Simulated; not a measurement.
```
Rb O
1.0
     4.17998    0.00000    0.00000
     0.00000    5.98793    0.00000
     0.00000    0.00000    7.06388
Rb O
4 4
Direct
  0.00000 0.00000 0.25622
  0.50000 0.50000 0.75622
  0.00000 0.00000 0.74378
  0.50000 0.50000 0.24378
  0.00000 0.62573 0.00000
  0.50000 0.12573 0.50000
  0.00000 0.37427 0.00000
  0.50000 0.87427 0.50000
```

Space group Immm; a structure from a database of computed crystals, not necessarily the ambient phase; started from the database structure prototype, which need not be the ambient phase.

These are results of DFT, PBEsol, plane waves, PAW, not measurements.

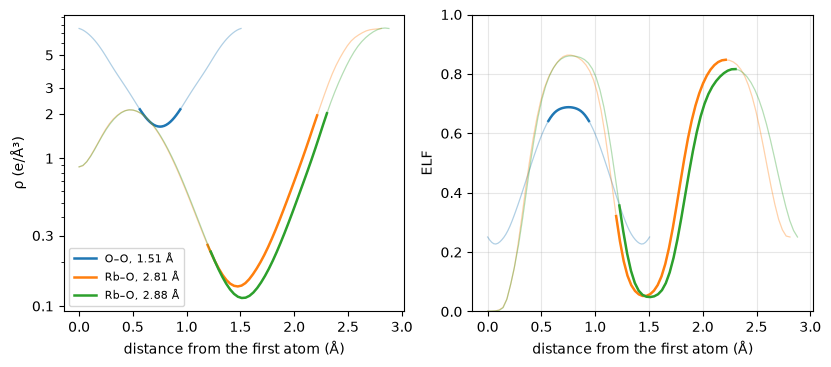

RbO. Valence pseudo-density and ELF along straight lines between neighbouring atoms. Thin, pale parts lie inside the atomic spheres.

Core electrons are frozen (PAW), and the valence fields are smoothed inside the atomic spheres.

Compare the contacts.

Answer. O–O (1.51 Å): the density is about 1.6 e/Å³ at the midpoint; the ELF peaks at about 0.70 between the atoms.
Rb–O (2.81 Å): the density is about 0.14 e/Å³ at the midpoint; the ELF is about 0.05 at the midpoint: a closed-shell, largely ionic contact.
Rb–O (2.88 Å): the density is about 0.12 e/Å³ at the midpoint; the ELF is about 0.05 at the midpoint; a closed-shell, largely ionic contact.

Run time: the PBEsol single point behind this (4 atoms in its input) took 2.5 s on 4 threads of Intel Xeon Platinum 8259CL (Skylake/Cascade Lake), with a peak memory of 0.47 GiB. The command was `dft run input.yaml --threads 4 --pin off --max-ram 4608MiB --backend cpu --events-out ev --progress --plain --runs-dir out`. The host was shared, so the time is rough. The program was a development build.
